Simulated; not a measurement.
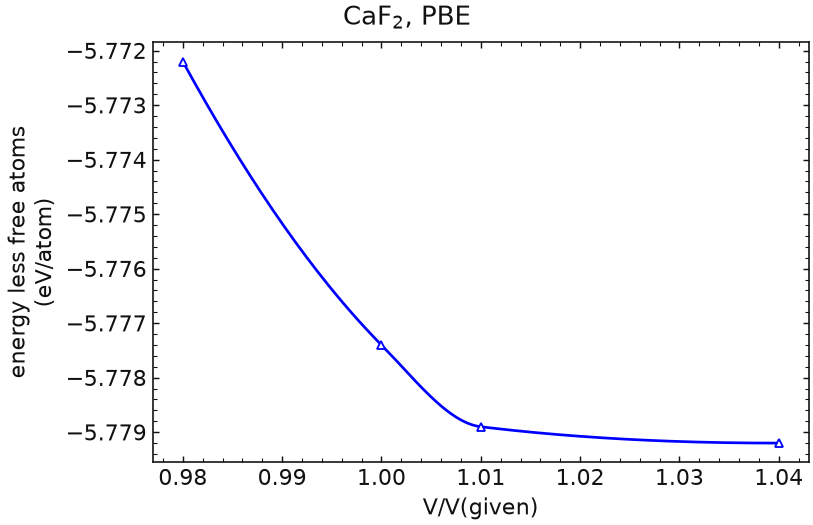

Plotted: energy less free atoms against V/V(given) for CaF₂, space group Fm-3m (No. 225).

The given structure:
```yaml
crystal:
  lattice:
    - [0.00000, 2.73125, 2.73125]
    - [2.73125, 0.00000, 2.73125]
    - [2.73125, 2.73125, 0.00000]
  atoms:
    - { symbol: Ca, position: [0.00000, 0.00000, 0.00000] }
    - { symbol: F, position: [0.25000, 0.25000, 0.25000] }
    - { symbol: F, position: [0.75000, 0.75000, 0.75000] }
```

Computed with an electronic-structure code: periodic Kohn-Sham DFT of a crystal at fixed atoms, scaled to the stated factor times the given cell; pressure positive in compression, energy less spherical unpolarised free atoms. Level: PBE.

```tsv
setting	value
method	all-electron LAPW
relativity	scalar
k mesh	8×8×8
occupations	Fermi–Dirac
smearing width	0.02 eV
basis error target	1 (meV/atom)
nucleus	Gaussian
```

V(given) is 13.58 Å³/atom.

From this curve and the settings, what does the calculation give for the pressure at the same points?

The pressure falls from 3.990 GPa at V/V(given) 0.98 to −0.983 GPa at 1.04, and changes sign near 1.03.

```
V/V(given)  pressure (GPa)
      0.98           3.990
      1.00           2.152
      1.01           1.305
      1.04          -0.983
```

Timing: 4 timed runs behind this (inputs of 3 atoms) took 6.6 to 16 s of wall time each, on one thread of Arm Neoverse V2 or Intel Xeon Platinum 8488C (Sapphire Rapids). Launch command: `dft run input.yaml --threads 1 --pin off --max-ram 4096MiB --backend cpu --events-out ev --progress --plain --runs-dir out`. The hosts were shared, and the program was a development build.
